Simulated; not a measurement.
TiAl3

```
Ti Al
1.0
     3.94796    0.00000    0.00000
     0.00000    7.89592    0.00000
     0.00000    0.00000    7.89592
Ti Al
4 12
Direct
  0.00000 0.23642 0.25000
  0.00000 0.73642 0.75000
  0.00000 0.26358 0.75000
  0.00000 0.76358 0.25000
  0.50000 0.00000 0.24536
  0.50000 0.50000 0.74536
  0.50000 0.00000 0.75464
  0.50000 0.50000 0.25464
  0.50000 0.24536 0.00000
  0.50000 0.74536 0.50000
  0.50000 0.25464 0.50000
  0.50000 0.75464 0.00000
  0.00000 0.00000 0.99080
  0.00000 0.50000 0.49080
  0.00000 0.00000 0.50920
  0.00000 0.50000 0.00920
```

Space group Amm2; a cell that goes back to a database of computed crystals (as listed there, or changed since), not necessarily the ambient phase; not relaxed (largest force 0.6 eV/Å); computed without spin polarisation; PAW files of the earlier set (soft_1).

Computed with an electronic-structure code, DFT PBEsol, scalar-relativistic, plane waves, PAW.

Question: Predict the valence pseudo-density and electron localisation function between the atoms.

Answer: Ti–Al (2.72 Å): ρ is about 0.23 e/Å³ halfway; the ELF is about 0.35 at the midpoint.

Question: Does the calculation make it a metal, or give it a gap?

Answer: It is gapless in this calculation (a metal or semimetal).

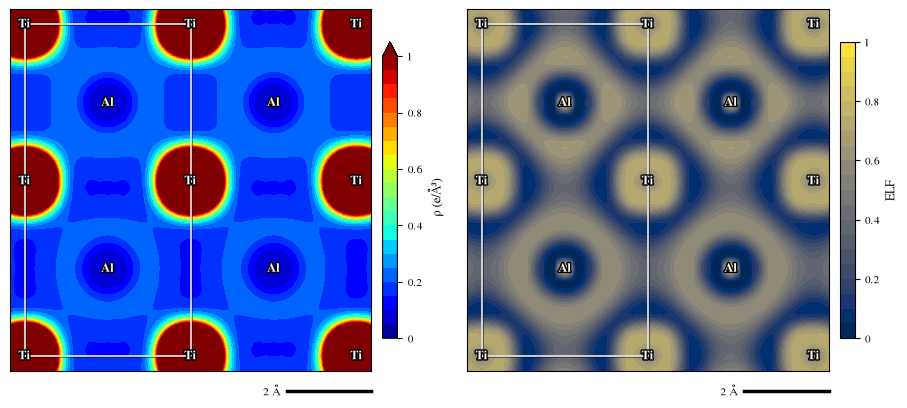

Computed valence pseudo-density and electron localisation function on the (001) plane of the conventional cell, in this order. 

In a PAW calculation such maps are meaningful between the atoms, not at the nuclei.

Timing: the PBEsol single point behind this (8 atoms in its input) needed 21 s on 4 threads of Arm Neoverse V1, with a peak memory of 0.77 GiB. The command was `dft run input.yaml --threads 4 --pin off --max-ram 8192MiB --backend cpu --events-out ev --progress --plain --runs-dir out`. The host was shared, so the time is rough. The program was a development build.
